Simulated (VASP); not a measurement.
**Molecular dynamics, with input and output: HoAu (part 5 of 10)**

Continued. System: HoAu (16 atoms in the cell). Method: Kohn-Sham DFT of a periodic cell, PBEsol, DFT+U, VASP PAW PBE potentials, recommended, 4f in core, spin-polarised (VASP 6.6.1); cutoff 420 eV, 1×1×3 k-mesh, fermi-dirac of 0.02 eV, collinear spins. The structure derives from an entry of the Crystallography Open Database.

Geometry of the input (Å; fractional positions):
```
7.0820  7.0820  0.0000
-7.0820  7.0820  0.0000
0.0000  0.0000  3.5410
Au 0.0000  0.0000  0.0000
Au 0.0000  0.5000  0.0000
Au 0.5000  0.0000  0.0000
Au 0.5000  0.5000  0.0000
Au 0.2500  0.2500  0.0000
Au 0.2500  0.7500  0.0000
Au 0.7500  0.2500  0.0000
Au 0.7500  0.7500  0.0000
Ho 0.2500  0.0000  0.5000
Ho 0.2500  0.5000  0.5000
Ho 0.7500  0.0000  0.5000
Ho 0.7500  0.5000  0.5000
Ho 0.0000  0.2500  0.5000
Ho 0.0000  0.7500  0.5000
Ho 0.5000  0.2500  0.5000
Ho 0.5000  0.7500  0.5000
```

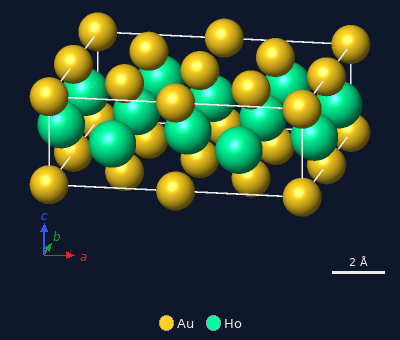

The input geometry (spheres-only view of the cell of the calculation, seen slightly off an axis).

### Parts of OUTCAR, continued
```
  o =  0.8713  v =  0.0388  0.9879  0.0061  0.0311 -0.1466  0.0000  0.0000  0.0000  0.0000  0.0000      0.0000  0.0000  0.0000  0.0000  0.0000  0.0000  0.0000  0.0000  0.0000  0.0000
  o =  0.8719  v =  0.0000  0.0000  0.0000  0.0000  0.0000 -0.0471 -0.9884 -0.0097  0.0381  0.1387      0.0000  0.0000  0.0000  0.0000  0.0000  0.0000  0.0000  0.0000  0.0000  0.0000
  o =  0.8762  v =  0.5074  0.1015 -0.0716 -0.4615  0.7170  0.0000  0.0000  0.0000  0.0000  0.0000      0.0000  0.0000  0.0000  0.0000  0.0000  0.0000  0.0000  0.0000  0.0000  0.0000
  o =  0.8766  v =  0.0000  0.0000  0.0000  0.0000  0.0000  0.5235  0.0658 -0.0560 -0.3937  0.7507      0.0000  0.0000  0.0000  0.0000  0.0000  0.0000  0.0000  0.0000  0.0000  0.0000
  o =  0.8798  v =  0.8379 -0.1133  0.0773  0.0711 -0.5234  0.0000  0.0000  0.0000  0.0000  0.0000      0.0000  0.0000  0.0000  0.0000  0.0000  0.0000  0.0000  0.0000  0.0000  0.0000
  o =  0.8801  v =  0.0000  0.0000  0.0000  0.0000  0.0000 -0.2188  0.1189 -0.1151  0.7902  0.5480      0.0000  0.0000  0.0000  0.0000  0.0000  0.0000  0.0000  0.0000  0.0000  0.0000
  o =  0.8815  v =  0.0000  0.0000  0.0000  0.0000  0.0000 -0.8211  0.0663 -0.0536 -0.4660  0.3184      0.0000  0.0000  0.0000  0.0000  0.0000  0.0000  0.0000  0.0000  0.0000  0.0000
  o =  0.8817  v = -0.1966 -0.0270  0.0706 -0.8834 -0.4186  0.0000  0.0000  0.0000  0.0000  0.0000      0.0000  0.0000  0.0000  0.0000  0.0000  0.0000  0.0000  0.0000  0.0000  0.0000
  o =  0.9104  v =  0.0000  0.0000  0.0000  0.0000  0.0000 -0.0407  0.0115  0.9903  0.0448  0.1247      0.0000  0.0000  0.0000  0.0000  0.0000  0.0000  0.0000  0.0000  0.0000  0.0000
  o =  0.9165  v =  0.0149 -0.0120 -0.9919 -0.0238 -0.1232  0.0000  0.0000  0.0000  0.0000  0.0000      0.0000  0.0000  0.0000  0.0000  0.0000  0.0000  0.0000  0.0000  0.0000  0.0000

atom =   7  type =  1  l = 2

 onsite density matrix

spin component  1

  0.8796 -0.0009 -0.0002  0.0004  0.0002
 -0.0009  0.8768  0.0001 -0.0011  0.0006
 -0.0002  0.0001  0.9094  0.0004  0.0010
  0.0004 -0.0011  0.0004  0.8816  0.0003
  0.0002  0.0006  0.0010  0.0003  0.8802

spin component  2

  0.8805 -0.0012 -0.0006  0.0005  0.0000
 -0.0012  0.8778 -0.0001 -0.0013  0.0003
 -0.0006 -0.0001  0.9054 -0.0000 -0.0005
  0.0005 -0.0013 -0.0000  0.8818  0.0001
  0.0000  0.0003 -0.0005  0.0001  0.8806

 occupancies and eigenvectors

  o =  0.8763  v = -0.2454 -0.9361 -0.0008 -0.1901  0.1653  0.0000  0.0000  0.0000  0.0000  0.0000      0.0000  0.0000  0.0000  0.0000  0.0000  0.0000  0.0000  0.0000  0.0000  0.0000
  o =  0.8771  v =  0.0000  0.0000  0.0000  0.0000  0.0000 -0.2838 -0.9252 -0.0064 -0.2332  0.0952      0.0000  0.0000  0.0000  0.0000  0.0000  0.0000  0.0000  0.0000  0.0000  0.0000
  o =  0.8797  v =  0.9309 -0.1800  0.0123 -0.3176 -0.0022  0.0000  0.0000  0.0000  0.0000  0.0000      0.0000  0.0000  0.0000  0.0000  0.0000  0.0000  0.0000  0.0000  0.0000  0.0000
  o =  0.8803  v =  0.0092  0.1880 -0.0350 -0.0877  0.9776  0.0000  0.0000  0.0000  0.0000  0.0000      0.0000  0.0000  0.0000  0.0000  0.0000  0.0000  0.0000  0.0000  0.0000  0.0000
  o =  0.8804  v =  0.0000  0.0000  0.0000  0.0000  0.0000  0.7978 -0.0960  0.0279 -0.4180  0.4228      0.0000  0.0000  0.0000  0.0000  0.0000  0.0000  0.0000  0.0000  0.0000  0.0000
  o =  0.8807  v =  0.0000  0.0000  0.0000  0.0000  0.0000  0.3488 -0.1461 -0.0093 -0.2125 -0.9010      0.0000  0.0000  0.0000  0.0000  0.0000  0.0000  0.0000  0.0000  0.0000  0.0000
  o =  0.8820  v =  0.2702 -0.2365 -0.0141  0.9247  0.1254  0.0000  0.0000  0.0000  0.0000  0.0000      0.0000  0.0000  0.0000  0.0000  0.0000  0.0000  0.0000  0.0000  0.0000  0.0000
  o =  0.8825  v =  0.0000  0.0000  0.0000  0.0000  0.0000 -0.4008  0.3368 -0.0103 -0.8519 -0.0087      0.0000  0.0000  0.0000  0.0000  0.0000  0.0000  0.0000  0.0000  0.0000  0.0000
  o =  0.9054  v =  0.0000  0.0000  0.0000  0.0000  0.0000 -0.0250 -0.0011  0.9995 -0.0006 -0.0196      0.0000  0.0000  0.0000  0.0000  0.0000  0.0000  0.0000  0.0000  0.0000  0.0000
  o =  0.9094  v =  0.0076 -0.0047 -0.9992 -0.0138 -0.0361  0.0000  0.0000  0.0000  0.0000  0.0000      0.0000  0.0000  0.0000  0.0000  0.0000  0.0000  0.0000  0.0000  0.0000  0.0000

atom =   8  type =  1  l = 2

 onsite density matrix

spin component  1

  0.8788 -0.0007 -0.0039  0.0014 -0.0007
 -0.0007  0.8799 -0.0010 -0.0031  0.0016
 -0.0039 -0.0010  0.9094  0.0002 -0.0007
  0.0014 -0.0031  0.0002  0.8721  0.0012
 -0.0007  0.0016 -0.0007  0.0012  0.8796

spin component  2

  0.8787 -0.0009 -0.0035  0.0013 -0.0007
 -0.0009  0.8796 -0.0011 -0.0031  0.0013
 -0.0035 -0.0011  0.9089  0.0001 -0.0015
  0.0013 -0.0031  0.0001  0.8726  0.0011
 -0.0007  0.0013 -0.0015  0.0011  0.8798

 occupancies and eigenvectors

  o =  0.8706  v = -0.1452  0.3224 -0.0154  0.9153 -0.1923  0.0000  0.0000  0.0000  0.0000  0.0000      0.0000  0.0000  0.0000  0.0000  0.0000  0.0000  0.0000  0.0000  0.0000  0.0000
  o =  0.8710  v =  0.0000  0.0000  0.0000  0.0000  0.0000 -0.1391  0.3381 -0.0125  0.9144 -0.1735      0.0000  0.0000  0.0000  0.0000  0.0000  0.0000  0.0000  0.0000  0.0000  0.0000
  o =  0.8777  v =  0.0000  0.0000  0.0000  0.0000  0.0000  0.8944  0.4050  0.1222  0.0155  0.1446      0.0000  0.0000  0.0000  0.0000  0.0000  0.0000  0.0000  0.0000  0.0000  0.0000
  o =  0.8779  v =  0.9069  0.3999  0.1260  0.0135  0.0398  0.0000  0.0000  0.0000  0.0000  0.0000      0.0000  0.0000  0.0000  0.0000  0.0000  0.0000  0.0000  0.0000  0.0000  0.0000
  o =  0.8793  v =  0.1214 -0.3783  0.0210  0.3325  0.8551  0.0000  0.0000  0.0000  0.0000  0.0000      0.0000  0.0000  0.0000  0.0000  0.0000  0.0000  0.0000  0.0000  0.0000  0.0000
  o =  0.8795  v =  0.0000  0.0000  0.0000  0.0000  0.0000 -0.0363  0.4074 -0.0324 -0.3187 -0.8545      0.0000  0.0000  0.0000  0.0000  0.0000  0.0000  0.0000  0.0000  0.0000  0.0000
  o =  0.8819  v =  0.0000  0.0000  0.0000  0.0000  0.0000  0.4088 -0.7446 -0.0050  0.2492 -0.4651      0.0000  0.0000  0.0000  0.0000  0.0000  0.0000  0.0000  0.0000  0.0000  0.0000
  o =  0.8821  v =  0.3560 -0.7694  0.0068  0.2269 -0.4793  0.0000  0.0000  0.0000  0.0000  0.0000      0.0000  0.0000  0.0000  0.0000  0.0000  0.0000  0.0000  0.0000  0.0000  0.0000
  o =  0.9094  v =  0.0000  0.0000  0.0000  0.0000  0.0000  0.1111  0.0361 -0.9919 -0.0005  0.0503      0.0000  0.0000  0.0000  0.0000  0.0000  0.0000  0.0000  0.0000  0.0000  0.0000
  o =  0.9100  v =  0.1225  0.0325 -0.9917 -0.0039  0.0229  0.0000  0.0000  0.0000  0.0000  0.0000      0.0000  0.0000  0.0000  0.0000  0.0000  0.0000  0.0000  0.0000  0.0000  0.0000

atom =   9  type =  2  l = 3

 onsite density matrix

spin component  1

  0.0000  0.0000  0.0000  0.0000  0.0000  0.0000  0.0000
  0.0000  0.0000  0.0000  0.0000  0.0000  0.0000  0.0000
  0.0000  0.0000  0.0000  0.0000  0.0000  0.0000  0.0000
  0.0000  0.0000  0.0000  0.0000  0.0000  0.0000  0.0000
  0.0000  0.0000  0.0000  0.0000  0.0000  0.0000  0.0000
  0.0000  0.0000  0.0000  0.0000  0.0000  0.0000  0.0000
  0.0000  0.0000  0.0000  0.0000  0.0000  0.0000  0.0000

spin component  2

  0.0000  0.0000  0.0000  0.0000  0.0000  0.0000  0.0000
  0.0000  0.0000  0.0000  0.0000  0.0000  0.0000  0.0000
  0.0000  0.0000  0.0000  0.0000  0.0000  0.0000  0.0000
  0.0000  0.0000  0.0000  0.0000  0.0000  0.0000  0.0000
  0.0000  0.0000  0.0000  0.0000  0.0000  0.0000  0.0000
  0.0000  0.0000  0.0000  0.0000  0.0000  0.0000  0.0000
  0.0000  0.0000  0.0000  0.0000  0.0000  0.0000  0.0000

 occupancies and eigenvectors

  o =  0.0000  v =  1.0000  0.0000  0.0000  0.0000  0.0000  0.0000  0.0000  0.0000  0.0000  0.0000  0.0000  0.0000  0.0000  0.0000      0.0000  0.0000  0.0000  0.0000  0.0000  0.0000  0.0000  0.0000  0.0000  0.0000  0.0000  0.0000  0.0000  0.0000
  o =  0.0000  v =  0.0000  1.0000  0.0000  0.0000  0.0000  0.0000  0.0000  0.0000  0.0000  0.0000  0.0000  0.0000  0.0000  0.0000      0.0000  0.0000  0.0000  0.0000  0.0000  0.0000  0.0000  0.0000  0.0000  0.0000  0.0000  0.0000  0.0000  0.0000
  o =  0.0000  v =  0.0000  0.0000  1.0000  0.0000  0.0000  0.0000  0.0000  0.0000  0.0000  0.0000  0.0000  0.0000  0.0000  0.0000      0.0000  0.0000  0.0000  0.0000  0.0000  0.0000  0.0000  0.0000  0.0000  0.0000  0.0000  0.0000  0.0000  0.0000
  o =  0.0000  v =  0.0000  0.0000  0.0000  1.0000  0.0000  0.0000  0.0000  0.0000  0.0000  0.0000  0.0000  0.0000  0.0000  0.0000      0.0000  0.0000  0.0000  0.0000  0.0000  0.0000  0.0000  0.0000  0.0000  0.0000  0.0000  0.0000  0.0000  0.0000
  o =  0.0000  v =  0.0000  0.0000  0.0000  0.0000  1.0000  0.0000  0.0000  0.0000  0.0000  0.0000  0.0000  0.0000  0.0000  0.0000      0.0000  0.0000  0.0000  0.0000  0.0000  0.0000  0.0000  0.0000  0.0000  0.0000  0.0000  0.0000  0.0000  0.0000
  o =  0.0000  v =  0.0000  0.0000  0.0000  0.0000  0.0000  1.0000  0.0000  0.0000  0.0000  0.0000  0.0000  0.0000  0.0000  0.0000      0.0000  0.0000  0.0000  0.0000  0.0000  0.0000  0.0000  0.0000  0.0000  0.0000  0.0000  0.0000  0.0000  0.0000
  o =  0.0000  v =  0.0000  0.0000  0.0000  0.0000  0.0000  0.0000  1.0000  0.0000  0.0000  0.0000  0.0000  0.0000  0.0000  0.0000      0.0000  0.0000  0.0000  0.0000  0.0000  0.0000  0.0000  0.0000  0.0000  0.0000  0.0000  0.0000  0.0000  0.0000
  o =  0.0000  v =  0.0000  0.0000  0.0000  0.0000  0.0000  0.0000  0.0000  1.0000  0.0000  0.0000  0.0000  0.0000  0.0000  0.0000      0.0000  0.0000  0.0000  0.0000  0.0000  0.0000  0.0000  0.0000  0.0000  0.0000  0.0000  0.0000  0.0000  0.0000
  o =  0.0000  v =  0.0000  0.0000  0.0000  0.0000  0.0000  0.0000  0.0000  0.0000  1.0000  0.0000  0.0000  0.0000  0.0000  0.0000      0.0000  0.0000  0.0000  0.0000  0.0000  0.0000  0.0000  0.0000  0.0000  0.0000  0.0000  0.0000  0.0000  0.0000
  o =  0.0000  v =  0.0000  0.0000  0.0000  0.0000  0.0000  0.0000  0.0000  0.0000  0.0000  1.0000  0.0000  0.0000  0.0000  0.0000      0.0000  0.0000  0.0000  0.0000  0.0000  0.0000  0.0000  0.0000  0.0000  0.0000  0.0000  0.0000  0.0000  0.0000
  o =  0.0000  v =  0.0000  0.0000  0.0000  0.0000  0.0000  0.0000  0.0000  0.0000  0.0000  0.0000  1.0000  0.0000  0.0000  0.0000      0.0000  0.0000  0.0000  0.0000  0.0000  0.0000  0.0000  0.0000  0.0000  0.0000  0.0000  0.0000  0.0000  0.0000
  o =  0.0000  v =  0.0000  0.0000  0.0000  0.0000  0.0000  0.0000  0.0000  0.0000  0.0000  0.0000  0.0000  1.0000  0.0000  0.0000      0.0000  0.0000  0.0000  0.0000  0.0000  0.0000  0.0000  0.0000  0.0000  0.0000  0.0000  0.0000  0.0000  0.0000
  o =  0.0000  v =  0.0000  0.0000  0.0000  0.0000  0.0000  0.0000  0.0000  0.0000  0.0000  0.0000  0.0000  0.0000  1.0000  0.0000      0.0000  0.0000  0.0000  0.0000  0.0000  0.0000  0.0000  0.0000  0.0000  0.0000  0.0000  0.0000  0.0000  0.0000
  o =  0.0000  v =  0.0000  0.0000  0.0000  0.0000  0.0000  0.0000  0.0000  0.0000  0.0000  0.0000  0.0000  0.0000  0.0000  1.0000      0.0000  0.0000  0.0000  0.0000  0.0000  0.0000  0.0000  0.0000  0.0000  0.0000  0.0000  0.0000  0.0000  0.0000

atom =  10  type =  2  l = 3

 onsite density matrix

spin component  1

  0.0000  0.0000  0.0000  0.0000  0.0000  0.0000  0.0000
  0.0000  0.0000  0.0000  0.0000  0.0000  0.0000  0.0000
  0.0000  0.0000  0.0000  0.0000  0.0000  0.0000  0.0000
  0.0000  0.0000  0.0000  0.0000  0.0000  0.0000  0.0000
  0.0000  0.0000  0.0000  0.0000  0.0000  0.0000  0.0000
  0.0000  0.0000  0.0000  0.0000  0.0000  0.0000  0.0000
  0.0000  0.0000  0.0000  0.0000  0.0000  0.0000  0.0000

spin component  2

  0.0000  0.0000  0.0000  0.0000  0.0000  0.0000  0.0000
  0.0000  0.0000  0.0000  0.0000  0.0000  0.0000  0.0000
  0.0000  0.0000  0.0000  0.0000  0.0000  0.0000  0.0000
  0.0000  0.0000  0.0000  0.0000  0.0000  0.0000  0.0000
  0.0000  0.0000  0.0000  0.0000  0.0000  0.0000  0.0000
  0.0000  0.0000  0.0000  0.0000  0.0000  0.0000  0.0000
  0.0000  0.0000  0.0000  0.0000  0.0000  0.0000  0.0000

 occupancies and eigenvectors

  o =  0.0000  v =  1.0000  0.0000  0.0000  0.0000  0.0000  0.0000  0.0000  0.0000  0.0000  0.0000  0.0000  0.0000  0.0000  0.0000      0.0000  0.0000  0.0000  0.0000  0.0000  0.0000  0.0000  0.0000  0.0000  0.0000  0.0000  0.0000  0.0000  0.0000
  o =  0.0000  v =  0.0000  1.0000  0.0000  0.0000  0.0000  0.0000  0.0000  0.0000  0.0000  0.0000  0.0000  0.0000  0.0000  0.0000      0.0000  0.0000  0.0000  0.0000  0.0000  0.0000  0.0000  0.0000  0.0000  0.0000  0.0000  0.0000  0.0000  0.0000
  o =  0.0000  v =  0.0000  0.0000  1.0000  0.0000  0.0000  0.0000  0.0000  0.0000  0.0000  0.0000  0.0000  0.0000  0.0000  0.0000      0.0000  0.0000  0.0000  0.0000  0.0000  0.0000  0.0000  0.0000  0.0000  0.0000  0.0000  0.0000  0.0000  0.0000
  o =  0.0000  v =  0.0000  0.0000  0.0000  1.0000  0.0000  0.0000  0.0000  0.0000  0.0000  0.0000  0.0000  0.0000  0.0000  0.0000      0.0000  0.0000  0.0000  0.0000  0.0000  0.0000  0.0000  0.0000  0.0000  0.0000  0.0000  0.0000  0.0000  0.0000
  o =  0.0000  v =  0.0000  0.0000  0.0000  0.0000  1.0000  0.0000  0.0000  0.0000  0.0000  0.0000  0.0000  0.0000  0.0000  0.0000      0.0000  0.0000  0.0000  0.0000  0.0000  0.0000  0.0000  0.0000  0.0000  0.0000  0.0000  0.0000  0.0000  0.0000
  o =  0.0000  v =  0.0000  0.0000  0.0000  0.0000  0.0000  1.0000  0.0000  0.0000  0.0000  0.0000  0.0000  0.0000  0.0000  0.0000      0.0000  0.0000  0.0000  0.0000  0.0000  0.0000  0.0000  0.0000  0.0000  0.0000  0.0000  0.0000  0.0000  0.0000
  o =  0.0000  v =  0.0000  0.0000  0.0000  0.0000  0.0000  0.0000  1.0000  0.0000  0.0000  0.0000  0.0000  0.0000  0.0000  0.0000      0.0000  0.0000  0.0000  0.0000  0.0000  0.0000  0.0000  0.0000  0.0000  0.0000  0.0000  0.0000  0.0000  0.0000
  o =  0.0000  v =  0.0000  0.0000  0.0000  0.0000  0.0000  0.0000  0.0000  1.0000  0.0000  0.0000  0.0000  0.0000  0.0000  0.0000      0.0000  0.0000  0.0000  0.0000  0.0000  0.0000  0.0000  0.0000  0.0000  0.0000  0.0000  0.0000  0.0000  0.0000
  o =  0.0000  v =  0.0000  0.0000  0.0000  0.0000  0.0000  0.0000  0.0000  0.0000  1.0000  0.0000  0.0000  0.0000  0.0000  0.0000      0.0000  0.0000  0.0000  0.0000  0.0000  0.0000  0.0000  0.0000  0.0000  0.0000  0.0000  0.0000  0.0000  0.0000
  o =  0.0000  v =  0.0000  0.0000  0.0000  0.0000  0.0000  0.0000  0.0000  0.0000  0.0000  1.0000  0.0000  0.0000  0.0000  0.0000      0.0000  0.0000  0.0000  0.0000  0.0000  0.0000  0.0000  0.0000  0.0000  0.0000  0.0000  0.0000  0.0000  0.0000
  o =  0.0000  v =  0.0000  0.0000  0.0000  0.0000  0.0000  0.0000  0.0000  0.0000  0.0000  0.0000  1.0000  0.0000  0.0000  0.0000      0.0000  0.0000  0.0000  0.0000  0.0000  0.0000  0.0000  0.0000  0.0000  0.0000  0.0000  0.0000  0.0000  0.0000
  o =  0.0000  v =  0.0000  0.0000  0.0000  0.0000  0.0000  0.0000  0.0000  0.0000  0.0000  0.0000  0.0000  1.0000  0.0000  0.0000      0.0000  0.0000  0.0000  0.0000  0.0000  0.0000  0.0000  0.0000  0.0000  0.0000  0.0000  0.0000  0.0000  0.0000
  o =  0.0000  v =  0.0000  0.0000  0.0000  0.0000  0.0000  0.0000  0.0000  0.0000  0.0000  0.0000  0.0000  0.0000  1.0000  0.0000      0.0000  0.0000  0.0000  0.0000  0.0000  0.0000  0.0000  0.0000  0.0000  0.0000  0.0000  0.0000  0.0000  0.0000
  o =  0.0000  v =  0.0000  0.0000  0.0000  0.0000  0.0000  0.0000  0.0000  0.0000  0.0000  0.0000  0.0000  0.0000  0.0000  1.0000      0.0000  0.0000  0.0000  0.0000  0.0000  0.0000  0.0000  0.0000  0.0000  0.0000  0.0000  0.0000  0.0000  0.0000

atom =  11  type =  2  l = 3

 onsite density matrix

spin component  1

  0.0000  0.0000  0.0000  0.0000  0.0000  0.0000  0.0000
  0.0000  0.0000  0.0000  0.0000  0.0000  0.0000  0.0000
  0.0000  0.0000  0.0000  0.0000  0.0000  0.0000  0.0000
  0.0000  0.0000  0.0000  0.0000  0.0000  0.0000  0.0000
  0.0000  0.0000  0.0000  0.0000  0.0000  0.0000  0.0000
  0.0000  0.0000  0.0000  0.0000  0.0000  0.0000  0.0000
  0.0000  0.0000  0.0000  0.0000  0.0000  0.0000  0.0000

spin component  2

  0.0000  0.0000  0.0000  0.0000  0.0000  0.0000  0.0000
  0.0000  0.0000  0.0000  0.0000  0.0000  0.0000  0.0000
  0.0000  0.0000  0.0000  0.0000  0.0000  0.0000  0.0000
  0.0000  0.0000  0.0000  0.0000  0.0000  0.0000  0.0000
  0.0000  0.0000  0.0000  0.0000  0.0000  0.0000  0.0000
  0.0000  0.0000  0.0000  0.0000  0.0000  0.0000  0.0000
  0.0000  0.0000  0.0000  0.0000  0.0000  0.0000  0.0000

 occupancies and eigenvectors
```

The PBEsol+U dynamics run behind this (16 atoms in its input) took 20 min of wall time on one MPI rank of Intel Xeon Platinum 8488C (Sapphire Rapids). Launch command: `mpirun -np 1 vasp_std > vasp.out`. The host was shared with other jobs.
